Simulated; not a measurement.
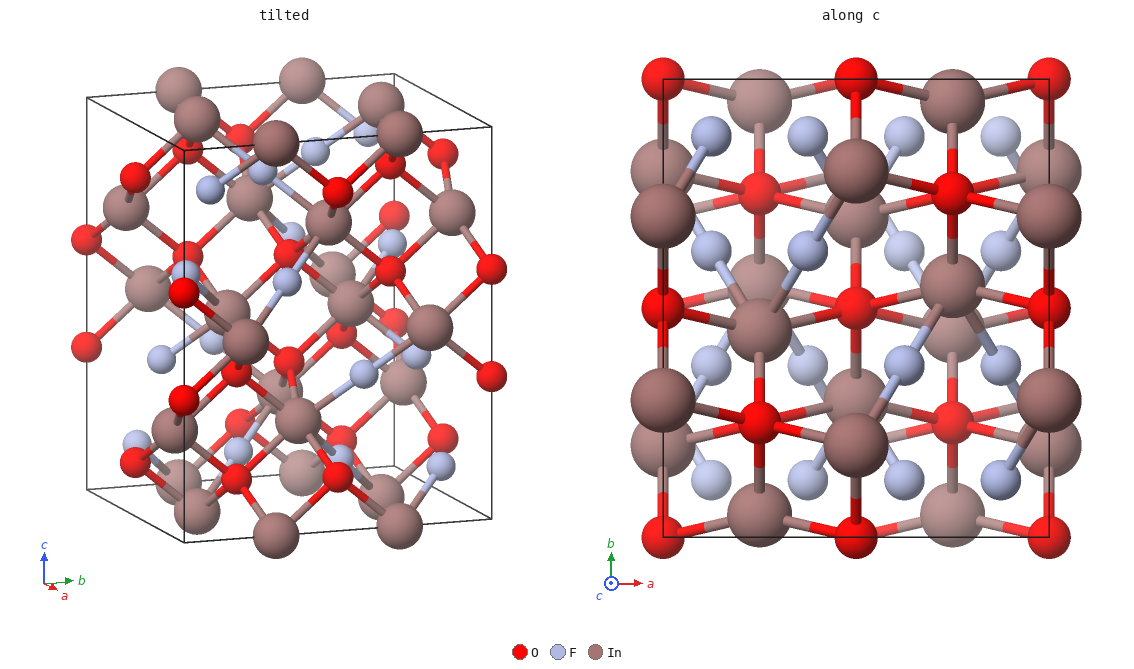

View slightly off an axis and along the c axis, drawn as a ball-and-stick model. One conventional unit cell is outlined, and atoms on its boundary appear in each equivalent place. Cell: a = 7.00 Å, b = 8.31 Å, c = 10.13 Å, α = 90.00°, β = 90.00°, γ = 90.00°.

The structure is a structure as deposited in the Crystallography Open Database, scaled to 98.2 % of the listed volume; no relaxation was done. It went into a calculation with the program.

Write a short crystallographic description.

Answer. Its composition is InOF. The structure has Fddd (No. 70) symmetry and a face-centred orthorhombic lattice. One cell contains 16 In, 16 O, 16 F, 48 atoms in all. The coordination shell of O holds four In in a distorted tetrahedral arrangement at about 2.1 Å. Each F has two In in a linear arrangement at about 2.1 Å. Each In atom has four O and two F (about 2.1 Å to O, 2.1 Å to F) around it. The bonds build a three-dimensional framework.

Level of theory and settings: unnamed code, DFT, PAW plane waves, PBE, a plane-wave cutoff of 420 eV, k-points about 0.22 Å⁻¹ apart, Fermi-Dirac smearing of 0.042 eV, no spin polarisation.

How large a gap does the method give, if there is one?

Answer. A semiconductor at this level, with a gap of 1.74 eV on the k-mesh.

What charge does Bader's analysis assign to each element?

Answer. In +1.98 e; O -1.21 e; F -0.77 e.

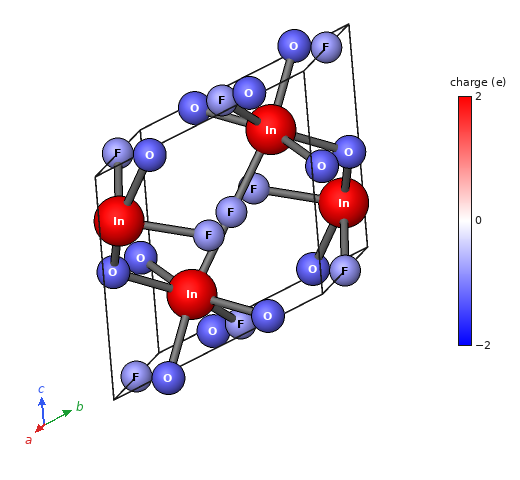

The atoms coloured by those charges. The run's cell of 12 atoms is drawn, so axes and origin can differ from the first picture.

Does the calculation find this structure at rest?

Answer. No. The largest force is 0.18 eV/Å, on In. The pressure is 11.3 GPa, so the cell would expand.

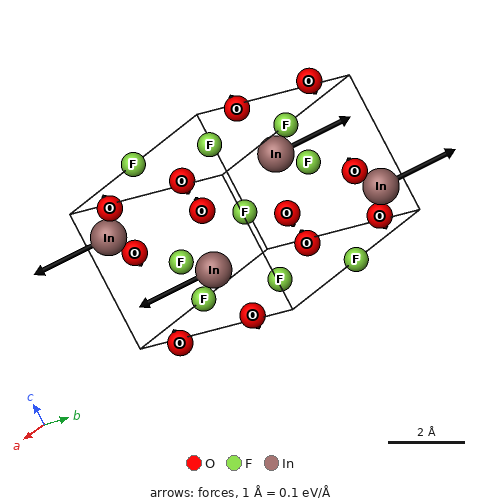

The forces as arrows. The run's cell of 12 atoms is drawn, so axes and origin can differ from the first picture.

Time and hardware: the run behind this (12 atoms in its input) took 1.9 min on one thread (processor not recorded). The program was a development build.
